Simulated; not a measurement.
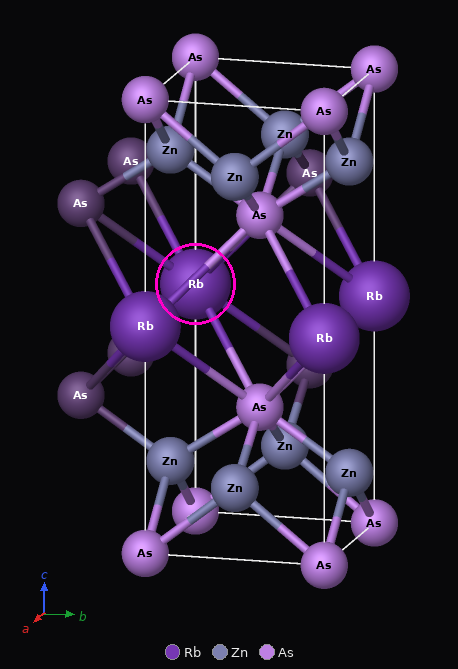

A ball-and-stick rendering, viewed slightly off an axis. One conventional unit cell is framed, with atoms on its boundary repeated. The neighbours of the ringed atom that lie outside the box are added in fainter colours.

The box has a = 4.149 Å, b = 4.149 Å, c = 10.431 Å, α = 90.00°, β = 90.00°, γ = 90.00°.

Treated as bonds: As–Rb up to 4.41 Å, As–Zn up to 3.13 Å (cut-off distances).

Q: Work out the formula from the picture.

A: RbZn₄As₃. The cell holds 1 Rb, 4 Zn, 3 As, counting shared atoms by their share.

Q: What element is marked by the ring, and how is it coordinated?

A: It is the only rubidium atom in the cell, bonded to eight As in a cubic arrangement at about 3.7 Å.

Q: State the space group and its number.

A: P4/mmm (No. 123), with Rb on 1b, Zn on 4i, As on 2h and As on 1a.

Q: To which atoms is each Zn bonded?

A: Four As in a distorted tetrahedral arrangement at about 2.5 to 2.6 Å.

Q: What extended units do the bonds make?

A: With all bonds counted the structure is a three-dimensional framework. Leaving out the bonds to Rb, what remains is Zn4As3 layers parallel to (001).

Its origin is a measured structure from the Crystallography Open Database. Earlier steps of the study may have refined or changed the cell and positions. The program was used for an electronic-structure calculation on it.
